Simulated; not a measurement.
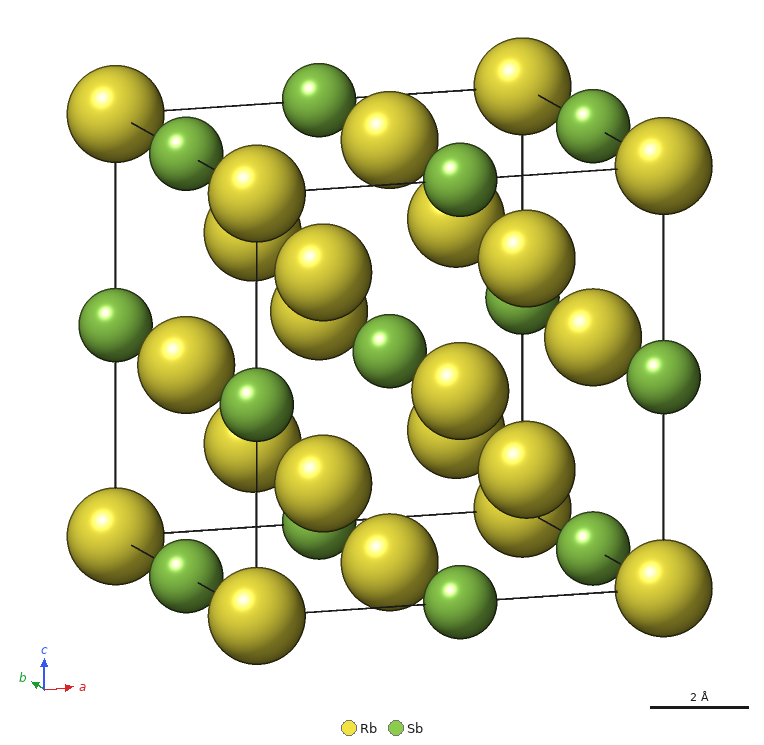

View slightly off an axis, drawn as a spheres-only model. The edges of the conventional unit cell are marked.

The box has a = 8.86 Å, b = 8.86 Å, c = 8.86 Å, α = 90.00°, β = 90.00°, γ = 90.00°.

The composition is Rb₃Sb.

**To which lattice type does it belong?**

Face-centred cubic.

**Which of the 230 space groups is it?**

Fm-3m (No. 225), with Rb on 4a, Rb on 8c and Sb on 4b.

**What is the name of this structure type?**

D0₃ (BiF₃ or Fe₃Al type).

Its origin is a structure listed in the Materials Project. Earlier steps of the study may have refined or changed the cell and positions. A calculation with the program used it as input.

Run time: the PBE single point behind this (4 atoms in its input) took 7.6 s on one thread (processor not recorded). The program was a development build.
